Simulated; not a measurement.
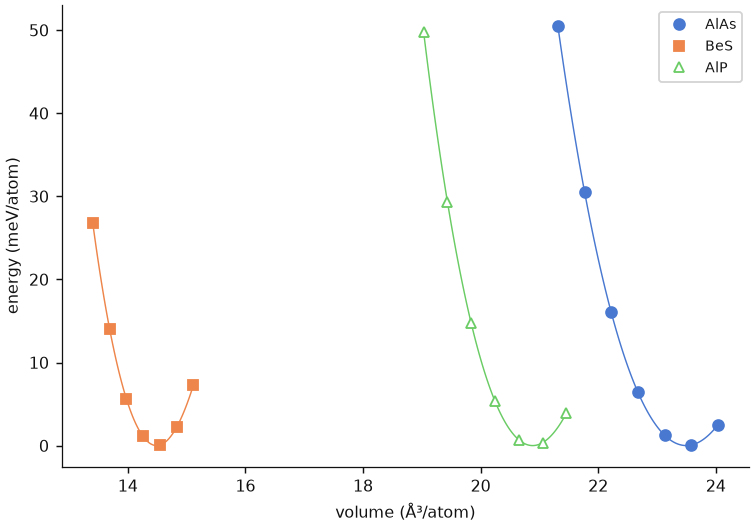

How it was computed, with an electronic-structure code: plane-wave DFT, no spin polarisation; energies at scaled volumes of the given cell, shape and fractions fixed, counted from the fit's minimum, third-order Birch-Murnaghan fit. Level: PBE.

- occupations: Fermi–Dirac
- smearing width: 0.05 eV
- potentials: built-in PAW
- wave cutoff: 420 eV
- density cutoff: 1680 eV

Caption: Energy against volume, with one curve for each compound, for AlAs, AlP and BeS (all in space group F-43m (No. 216)).

Settings that differ: AlAs: k mesh 8×8×8; BeS: k mesh 9×9×9; AlP: k mesh 8×8×8.

The fitted equilibrium volumes, smallest first, are BeS 14.492, AlP 20.885, AlAs 23.497 Å³/atom. The fitted bulk moduli, smallest first, are AlAs 67.3, AlP 82.7, BeS 92.9 GPa.

Cost: 3 timed runs behind this (PBE equation of state; inputs of 2 atoms) needed 6.1 to 9.4 s of wall time each, on one thread of Intel Xeon at 2.3 GHz. The hosts were shared, so the times are rough. The program was a development build.
